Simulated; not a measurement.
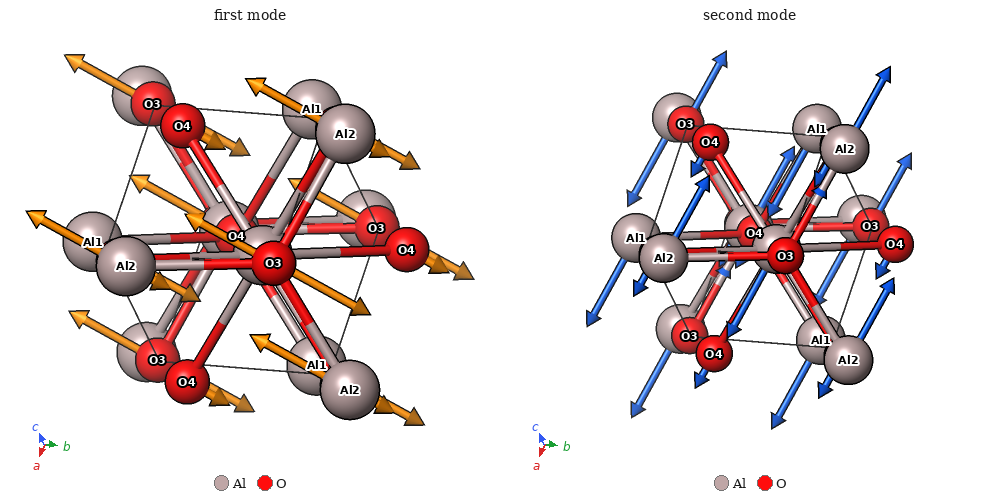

The system is Al₂O₃ (R3m, No. 160; 5 atoms in the cell); the picture shows the reference structure; its two panels give the patterns of the first and the second mode as arrows. 
- The energy is mapped over two normal modes frozen in (zone-centre modes of the 5-atom cell of this scan).
- The first coordinate is: amplitude of mode 4 (231 cm⁻¹), largest displacement; the second: amplitude of mode 5 (231 cm⁻¹), largest displacement.
- Nothing is relaxed (the cell and all other modes fixed).
- The scan uses a 5 × 5 grid; 15 points were computed and 10 follow by symmetry.
- Points are written as (first, second).
- All energies are given in meV per cell relative to the lowest grid point.
- Computed with an electronic-structure code, DFT LDA, scalar-relativistic, plane waves, PAW. Settings: cutoff 520 eV, k-mesh 9×9×9, gaussian smearing 0.05 eV, no spin polarisation.

Its coordinates:

```xyz
5
Lattice="1.4942 0.8627 5.7168 -1.4942 0.8627 5.7168 0.0000 -1.7253 5.7168" Properties=species:S:1:pos:R:3 pbc="T T T"
Al    0.0000    0.0000   13.8406
Al    0.0000    0.0000    5.2591
O     0.0000    0.0000   16.6677
O     0.0000    0.0000    7.1672
O     0.0000    0.0000    3.3199
```

The input of one point:

```yaml
crystal:
  lattice:
    - [1.4941747454, 0.8626621915, 5.716794551]
    - [-1.4941747454, 0.8626621915, 5.716794551]
    - [0.0, -1.725324383, 5.716794551]
  atoms:
    - { symbol: Al, position: [0.8070154958, 0.8070154958, 0.8070154958] }
    - { symbol: Al, position: [0.3066487047, 0.3066487047, 0.3066487047] }
    - { symbol: O, position: [0.9718583437, 0.9718583437, 0.9718583437] }
    - { symbol: O, position: [0.4179022299, 0.4179022299, 0.4179022299] }
    - { symbol: O, position: [0.1935742059, 0.1935742059, 0.1935742059] }
basis:
  ecutwfc: 520.0
kpoints:
  mp_grid: { grid: [9, 9, 9] }
hamiltonian:
  xc: lda
  pseudopotentials: { kind: paw, paw: { folder: soft_1 } }
scf:
  occupations: { method: gaussian, width: 0.05 }
output:
  forces: true
  stress: true
  eigenvalues: true
  write_density: true
  write_potential: true
  elf: true
  volumetric_format: npy
```

Range: amplitude of mode 4 (231 cm⁻¹), largest displacement from −0.172 to 0.172 Å; amplitude of mode 5 (231 cm⁻¹), largest displacement from −0.172 to 0.172 Å.

Q: What landscape does the calculation give?

A: The lowest grid point is at (0.000 Å, 0.000 Å). It is the only kind of minimum in the scanned range. The highest grid point, (−0.172 Å, −0.172 Å), lies 394 meV above the lowest. The gap on the k-mesh is 4.4 eV at the lowest point and runs from 4.1 to 4.4 eV over the map.

```
second ↓, first →  −0.172  −0.086  0.000  0.086  0.172
            0.172     352     236    197    236    352
            0.086     219      91     48     91    219
            0.000     187      47      0     47    187
           −0.086     248      96     45     96    248
           −0.172     394     231    176    231    394
```

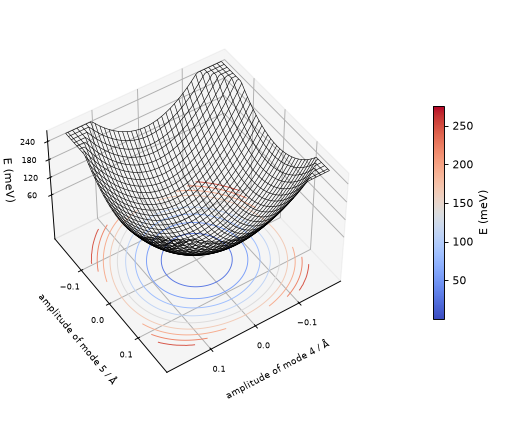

In the figure: a relief with its contours projected below, the highest walls cut off. Between grid points the surface is interpolated.

Time for the 15 points that were run: 13 min on 1 thread of Arm Neoverse N1 (shared host).
